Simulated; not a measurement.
# Geometry relaxation of MoTe2 (part 3 of 3)

The same run, continued: MoTe2 (slab, 6 atoms in the cell); DFT PBE, scalar-relativistic, plane waves, PAW, no spin polarisation; cutoff 420 eV, 9×9×1 k-mesh, Gaussian smearing of 0.02 eV. The structure derives from an entry of the Crystallography Open Database.

Geometry of the input (Å; fractional positions):
```
3.5004  0.0000  0.0000
-1.7502  3.0315  0.0000
0.0000  0.0000  46.9720
Te 0.3333  0.6667  0.3884
Mo 0.6667  0.3333  0.4270
Te 0.3333  0.6667  0.4657
Te 0.6667  0.3333  0.5343
Mo 0.3333  0.6667  0.5730
Te 0.6667  0.3333  0.6116
```

## Output, continued
```
--- Forces (eV/Å), atoms counted from 1 ---
  atom   1  Te     0.00000000    -0.00000000     0.00037799
  atom   2  Mo    -0.00000000     0.00000000    -0.00004262
  atom   3  Te     0.00000000    -0.00000000    -0.00039286
  atom   4  Te     0.00000000     0.00000000     0.00039286
  atom   5  Mo     0.00000000    -0.00000000     0.00004262
  atom   6  Te    -0.00000000     0.00000000    -0.00037799
  max |Σ_I F_I| component: 6.94e-18 eV/Å
--- 2D stress c σ (N/m, compression-positive) ---
       -0.004701       0.000000       0.000000
        0.000000      -0.004701      -0.000000
        0.000000      -0.000000      -0.000000
  P = ½ c Tr σ = -0.0047 N/m
--- Band table (eV; the first three rows and the last of 12) ---
  k-point 0: bands = ["-65.5629", "-65.5629", "-41.3839", "-41.3839", "-41.3839", "-41.3839", "-41.3733", "-41.3733", "-41.3733", "-41.3733", "-41.3160", "-41.3160", "-41.3159", "-41.3159", "-41.3045", "-41.3045", "-41.3044", "-41.3044", "-41.2925", "-41.2923", "-41.2821", "-41.2821", "-39.7049", "-39.7049", "-39.5797", "-39.5797", "-39.5797", "-39.5797", "-17.4297", "-17.3822", "-16.5143", "-16.4378", "-9.9490", "-9.6543", "-6.9432", "-6.5100", "-6.5100", "-6.5081", "-6.5081", "-6.2294", "-5.7454", "-5.7454", "-5.7409", "-5.7409", "-5.4267", "-5.0769", "-1.8475 (-1.8475°)", "-1.8475 (-1.8475°)", "-1.8275 (-1.8275°)", "-1.8275 (-1.8275°)", "-1.5843 (-1.5843°)", "-1.5843 (-1.5843°)", "-1.5482 (-1.5482°)", "-1.5482 (-1.5482°)", "-0.5923", "-0.5366"]
  k-point 1: bands = ["-65.5619", "-65.5619", "-41.3829", "-41.3829", "-41.3814", "-41.3814", "-41.3749", "-41.3749", "-41.3711", "-41.3711", "-41.3170", "-41.3169", "-41.3166", "-41.3165", "-41.3073", "-41.3073", "-41.3047", "-41.3047", "-41.2915", "-41.2913", "-41.2810", "-41.2809", "-39.6976", "-39.6976", "-39.5944", "-39.5944", "-39.5824", "-39.5824", "-17.2646", "-17.2177", "-16.3982", "-16.3244", "-9.7674", "-9.4750", "-7.1343", "-6.8796", "-6.8740", "-6.6679", "-6.3758", "-6.3722", "-5.9602", "-5.9539", "-5.7422", "-5.5493", "-5.4128", "-5.1207", "-2.4253", "-2.4207", "-2.4080", "-2.3217", "-1.9331", "-1.8843", "-1.7170 (-1.7170°)", "-1.6800 (-1.6800°)", "-0.3414", "-0.3080"]
  k-point 2: bands = ["-65.5596", "-65.5596", "-41.3813", "-41.3813", "-41.3783", "-41.3783", "-41.3751", "-41.3751", "-41.3656", "-41.3656", "-41.3193", "-41.3192", "-41.3185", "-41.3184", "-41.3133", "-41.3133", "-41.3053", "-41.3053", "-41.2892", "-41.2891", "-41.2780", "-41.2779", "-39.6793", "-39.6793", "-39.6315", "-39.6315", "-39.5892", "-39.5892", "-16.7992", "-16.7543", "-16.0718", "-16.0065", "-9.3060", "-9.0346", "-7.8072", "-7.7777", "-7.6466", "-7.4423", "-6.4237", "-6.4141", "-6.0409", "-6.0150", "-6.0062", "-5.7697", "-5.5822", "-5.4787", "-3.3590", "-3.1715", "-2.8058", "-2.6054", "-2.5839", "-2.5546", "-1.4937", "-1.4257", "0.1767", "0.2373"]
  k-point 11: bands = ["-65.5541", "-65.5541", "-41.3862", "-41.3862", "-41.3674", "-41.3674", "-41.3629", "-41.3629", "-41.3620", "-41.3620", "-41.3341", "-41.3340", "-41.3237", "-41.3237", "-41.3099", "-41.3098", "-41.3097", "-41.3097", "-41.2858", "-41.2858", "-41.2713", "-41.2713", "-39.6823", "-39.6823", "-39.6432", "-39.6432", "-39.6360", "-39.6360", "-15.1901", "-15.1901", "-14.9633", "-14.9633", "-9.3294", "-9.2907", "-9.1818", "-9.1818", "-8.6436", "-8.5896", "-7.8674", "-7.8674", "-7.7068", "-7.7068", "-6.5968", "-6.5968", "-4.8973", "-4.8510", "-3.7951", "-3.7951", "-3.1193", "-2.8850", "-2.3930", "-2.3930", "-0.9343", "-0.9343", "-0.0491", "0.3458"]
  ° read free of the cell's end (the report's vacuum.weakly_bound_levels)
--- Relaxed structure (8 steps of the walk, 8 accepted, 1 SCFs on fresh bases) ---
  F+E_penalty+E_count = -37833.47117959 eV   max|allowed force component| = 3.929e-4 eV/Å   (the final SCF, on the basis selected at the relaxed cell)
  cell:  # Å, volume = 514.3377 Å³
    - [3.5558154780012936, 2.932422987419719e-11, 1.772315170951034e-83]
    - [-1.7779077390260423, 3.0794265351043646, -3.544630341902063e-83]
    - [2.3782540157693118e-82, -4.119256788538702e-82, 46.9720268902]
  atoms:
    - { symbol: Te, position: [0.33333333333333337, 0.6666666666666667, 0.3799950435909463] }
    - { symbol: Mo, position: [0.6666666666666666, 0.3333333333333334, 0.4184748924868771] }
    - { symbol: Te, position: [0.33333333333333337, 0.6666666666666667, 0.45698025836330686] }
    - { symbol: Te, position: [0.6666666666666666, 0.3333333333333334, 0.5430197416366932] }
    - { symbol: Mo, position: [0.33333333333333337, 0.6666666666666667, 0.5815251075131229] }
    - { symbol: Te, position: [0.6666666666666666, 0.3333333333333334, 0.6200049564090536] }
```

## Trajectory as extended XYZ (Å, eV, eV/Å), 9 frames, from step=1 to step=9
```
6
Lattice="3.5004 0.0000 0.0000 -1.7502 3.0315 0.0000 0.0000 0.0000 46.9720" Properties=species:S:1:pos:R:3:forces:R:3 step=1 energy=-37833.37466
Te    0.0000    2.0210   18.2426    0.0000   0.0000  -0.1592
Mo    1.7502    1.0105   20.0588    0.0000   0.0000  -0.0628
Te    0.0000    2.0210   21.8769    0.0000   0.0000  -0.0071
Te    1.7502    1.0105   25.0951    0.0000   0.0000   0.0071
Mo    0.0000    2.0210   26.9132    0.0000   0.0000   0.0628
Te    1.7502    1.0105   28.7294    0.0000   0.0000   0.1592
6
Lattice="3.5921 0.0000 0.0000 -1.7960 3.1108 0.0000 0.0000 0.0000 46.9720" Properties=species:S:1:pos:R:3:forces:R:3 step=2 energy=-37833.44847
Te    0.0000    2.0739   18.0949    0.0000   0.0000   0.0040
Mo    1.7960    1.0369   19.8897    0.0000   0.0000  -0.0484
Te    0.0000    2.0739   21.6827    0.0000   0.0000  -0.0018
Te    1.7960    1.0369   25.2893    0.0000   0.0000   0.0018
Mo    0.0000    2.0739   27.0824    0.0000   0.0000   0.0484
Te    1.7960    1.0369   28.8771    0.0000   0.0000  -0.0040
6
Lattice="3.5401 0.0000 0.0000 -1.7701 3.0658 0.0000 0.0000 0.0000 46.9720" Properties=species:S:1:pos:R:3:forces:R:3 step=3 energy=-37833.46735
Te    0.0000    2.0439   17.9001    0.0000   0.0000  -0.0238
Mo    1.7701    1.0219   19.7113    0.0000   0.0000   0.0260
Te    0.0000    2.0439   21.5266    0.0000   0.0000  -0.0095
Te    1.7701    1.0219   25.4455    0.0000   0.0000   0.0095
Mo    0.0000    2.0439   27.2608    0.0000   0.0000  -0.0260
Te    1.7701    1.0219   29.0720    0.0000   0.0000   0.0238
6
Lattice="3.5541 0.0000 0.0000 -1.7771 3.0780 0.0000 0.0000 0.0000 46.9720" Properties=species:S:1:pos:R:3:forces:R:3 step=4 energy=-37833.46981
Te    0.0000    2.0520   17.9164    0.0000   0.0000   0.0016
Mo    1.7771    1.0260   19.7246    0.0000   0.0000  -0.0088
Te    0.0000    2.0520   21.5336    0.0000   0.0000  -0.0007
Te    1.7771    1.0260   25.4385    0.0000   0.0000   0.0007
Mo    0.0000    2.0520   27.2475    0.0000   0.0000   0.0088
Te    1.7771    1.0260   29.0557    0.0000   0.0000  -0.0016
6
Lattice="3.5563 0.0000 0.0000 -1.7782 3.0799 0.0000 0.0000 0.0000 46.9720" Properties=species:S:1:pos:R:3:forces:R:3 step=5 energy=-37833.47001
Te    0.0000    2.0533   17.8938    0.0000   0.0000  -0.0299
Mo    1.7782    1.0266   19.6988    0.0000   0.0000  -0.0006
Te    0.0000    2.0533   21.5051    0.0000   0.0000   0.0264
Te    1.7782    1.0266   25.4669    0.0000   0.0000  -0.0264
Mo    0.0000    2.0533   27.2732    0.0000   0.0000   0.0006
Te    1.7782    1.0266   29.0782    0.0000   0.0000   0.0299
6
Lattice="3.5569 0.0000 0.0000 -1.7784 3.0803 0.0000 0.0000 0.0000 46.9720" Properties=species:S:1:pos:R:3:forces:R:3 step=6 energy=-37833.47025
Te    0.0000    2.0536   17.8703    0.0000   0.0000  -0.0042
Mo    1.7784    1.0268   19.6770    0.0000   0.0000   0.0025
Te    0.0000    2.0536   21.4853    0.0000   0.0000  -0.0001
Te    1.7784    1.0268   25.4868    0.0000   0.0000   0.0001
Mo    0.0000    2.0536   27.2950    0.0000   0.0000  -0.0025
Te    1.7784    1.0268   29.1017    0.0000   0.0000   0.0042
6
Lattice="3.5560 0.0000 0.0000 -1.7780 3.0796 0.0000 0.0000 0.0000 46.9720" Properties=species:S:1:pos:R:3:forces:R:3 step=7 energy=-37833.47031
Te    0.0000    2.0531   17.8548    0.0000   0.0000   0.0010
Mo    1.7780    1.0265   19.6623    0.0000   0.0000   0.0002
Te    0.0000    2.0531   21.4710    0.0000   0.0000  -0.0018
Te    1.7780    1.0265   25.5010    0.0000   0.0000   0.0018
Mo    0.0000    2.0531   27.3097    0.0000   0.0000  -0.0002
Te    1.7780    1.0265   29.1172    0.0000   0.0000  -0.0010
6
Lattice="3.5558 0.0000 0.0000 -1.7779 3.0794 0.0000 0.0000 0.0000 46.9720" Properties=species:S:1:pos:R:3:forces:R:3 step=8 energy=-37833.47031
Te    0.0000    2.0530   17.8491    0.0000   0.0000   0.0003
Mo    1.7779    1.0265   19.6566    0.0000   0.0000   0.0000
Te    0.0000    2.0530   21.4653    0.0000   0.0000  -0.0003
Te    1.7779    1.0265   25.5067    0.0000   0.0000   0.0003
Mo    0.0000    2.0530   27.3154    0.0000   0.0000   0.0000
Te    1.7779    1.0265   29.1229    0.0000   0.0000  -0.0003
6
Lattice="3.5558 0.0000 0.0000 -1.7779 3.0794 0.0000 0.0000 0.0000 46.9720" Properties=species:S:1:pos:R:3:forces:R:3 step=9 energy=-37833.47118
Te    0.0000    2.0530   17.8491    0.0000   0.0000   0.0004
Mo    1.7779    1.0265   19.6566    0.0000   0.0000   0.0000
Te    0.0000    2.0530   21.4653    0.0000   0.0000  -0.0004
Te    1.7779    1.0265   25.5067    0.0000   0.0000   0.0004
Mo    0.0000    2.0530   27.3154    0.0000   0.0000   0.0000
Te    1.7779    1.0265   29.1229    0.0000   0.0000  -0.0004
```

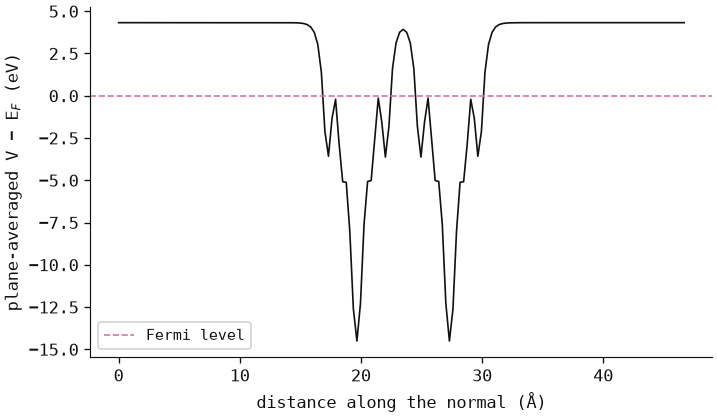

**Figure 1.** Plane average of the electrostatic potential energy of an electron across the cell, from the Fermi level. The vacuum level lies 4.32 eV above the Fermi level.

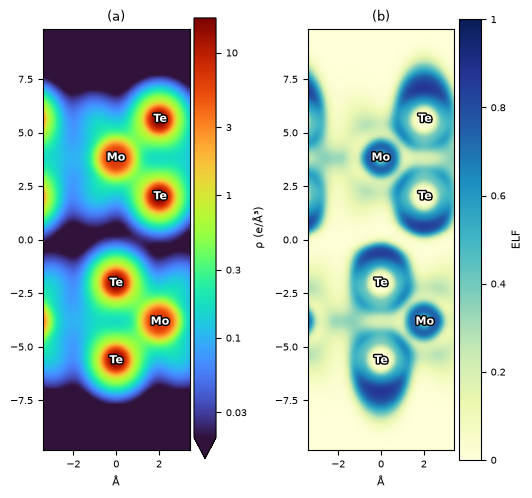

**Figure 2.** (a) valence pseudo-density; (b) electron localisation function on the (110) plane of the calculation cell, a cut from vacuum to vacuum. The section cuts through Te and Mo sites. Te–Mo (2.73 Å): ρ at the midpoint is about 0.44 e/Å³; the ELF is about 0.55 at the midpoint. The density dies away to nearly zero in the vacuum. The strong features right at Mo lie inside the PAW spheres (semicore, d or f shells) and say nothing about bonding. The plotted fields are those of the smooth pseudo-waves, so they aren't physical inside the PAW spheres.

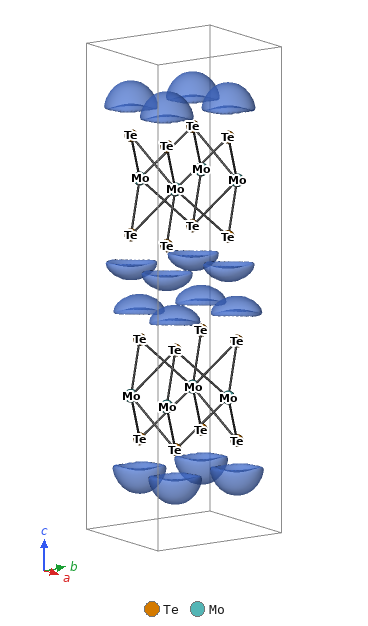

**Figure 3.** Isosurface of the electron localisation function at 0.75 (blue), seen slightly off an axis. Only the valence region is drawn (cores and ρ < 0.01 e/Å³ removed). Sticks mark near contacts. Counts are for one cell; the picture repeats the cell along the surface.  Values along some short contacts: Te–Mo (2.73 Å): the ELF is about 0.55 at the midpoint.

The PBE cell relaxation behind this (6 atoms in its input) took 2.1 min of wall time on 2 threads of Arm Neoverse V2, with a peak memory of 0.92 GiB. The command was `dft run input.yaml --threads 2 --pin off --max-ram 5120MiB --backend cpu --events-out ev --progress --plain --runs-dir out`. The host was shared, and the program was a development build.
